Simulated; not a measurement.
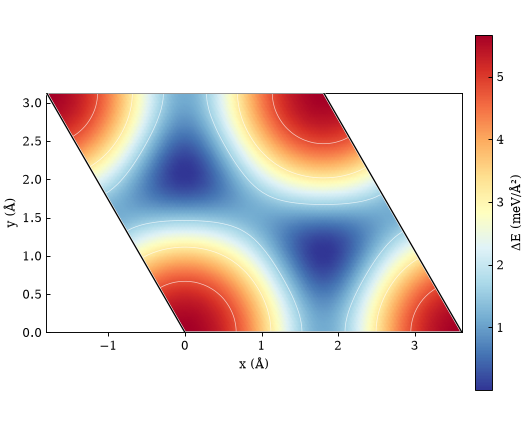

A bilayer of two HfS₂ sheets (1T type), the upper one turned by 180 degrees about the normal (6 atoms in the cell). The upper layer of a bilayer is slid over the lower one; relaxed at each slide: the heights of all atoms; the origin of the map has S4 above S3. Places are given modulo a cell vector. The map is drawn in real space over the plane of the slide. The grid has 6 × 6 points; 7 points were computed and 29 follow by symmetry. Energies are in meV/Å², from the lowest grid point. These are results of an electronic-structure code, DFT PBE+D3(BJ), scalar-relativistic, plane waves, PAW, not measurements. Settings: cutoff 420 eV, k-mesh 9×9×1, gaussian smearing 0.05 eV, no spin polarisation.

In the figure: a smooth colour map with a few white contour lines, the outline of one cell of the plane. Between grid points the surface is interpolated.

The lowest grid point is at (2/6, 4/6) of the cell vectors; the map holds 2 wells of about this depth. The highest grid point, (0/6, 0/6) of the cell vectors, lies 5.67 meV/Å² above the lowest. On the interpolated surface the easiest way out of the lowest well to a well of about the same depth near (4/6, 2/6) of the cell vectors passes a barrier of about 1.1 meV/Å². Facing atoms of the upper layer at the lowest point: S above S of a deeper plane, the Hf behind them above S; at the highest: S above S, the Hf behind them above Hf. The relaxed distance between the facing planes is 2.95 Å at the lowest and 3.42 Å at the highest point.

The scan is repeated rigidly (the distance between the facing planes is held at 3.29 Å); all else is set up alike. At a held distance the lowest stacking need not be the one that binds best once the distance relaxes.

What will the new map look like?

Answer. The lowest place stays at (2/6, 4/6) of the cell vectors. The span from the lowest to the highest grid point shrinks from 5.67 to 4.29 meV/Å². The easiest pass out of the lowest well goes from about 1.1 to about 0.46 meV/Å² on the interpolated surfaces. In the new map: facing atoms of the upper layer at the lowest point: S above S of a deeper plane, the Hf behind them above S; at the highest: S above S, the Hf behind them above Hf.

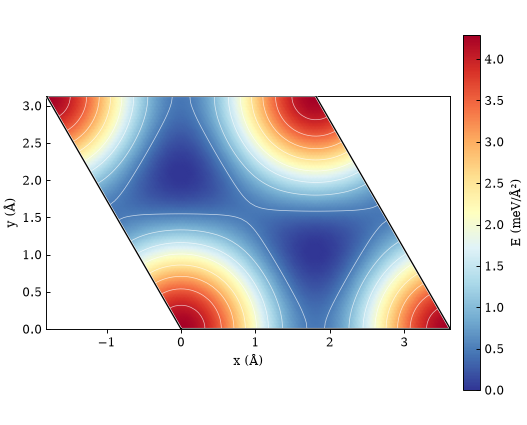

The map after the change, on a colour scale of its own. In the figure: a smooth colour map with a few white contour lines, the outline of one cell of the plane. Between grid points the surface is interpolated.

PAW datasets: the set soft_1.

Run times: of two timed runs behind this (inputs of 6 atoms), the shorter took 93 s of wall time and the longer 16 min, on one thread of AMD EPYC 9R45 (Zen 5) or Intel Xeon Platinum 8259CL (Skylake/Cascade Lake). Launch command: `dft run input.yaml --threads 1 --pin off --max-ram 3072MiB --backend cpu --events-out ev --progress --plain --runs-dir out`. The hosts were shared, so the times are rough. The program was a development build.
